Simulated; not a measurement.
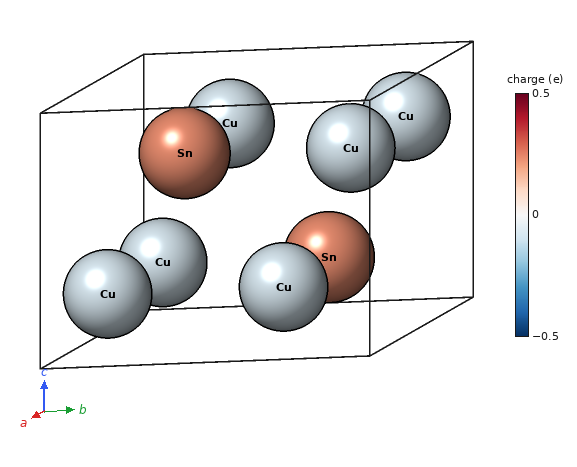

The figure gives a spheres-only picture of the atoms, viewed slightly off an axis. The frame is the simulation cell; atoms at its boundary are shown with their periodic copies. The atoms of this Cu$_{3}$Sn cell are coloured by their Bader charge.

The calculation used DFT PBE, scalar-relativistic, plane waves, PAW, with 420 eV cutoff, a 12×12×10 mesh of k-points, Gaussian smearing of 0.1 eV, no spin polarisation.

Question: Which element is the most positive, and which the most negative?

Answer: Most positive: Sn; most negative: Cu. Charges: about Cu -0.1 e; Sn +0.2 e. Little charge moves, as in a metallic or covalent solid.

It derives from a structure listed in the Materials Project. Earlier steps of the study may have refined or changed the cell and positions. A calculation with the program used it as input.

Timing: the PBE single point behind this (8 atoms in its input) took 2.3 min (wall time) on one thread of Intel Xeon 6975P-C (Granite Rapids), with a peak memory of 1.5 GiB. The host was shared, so the time is rough. The program was a development build.
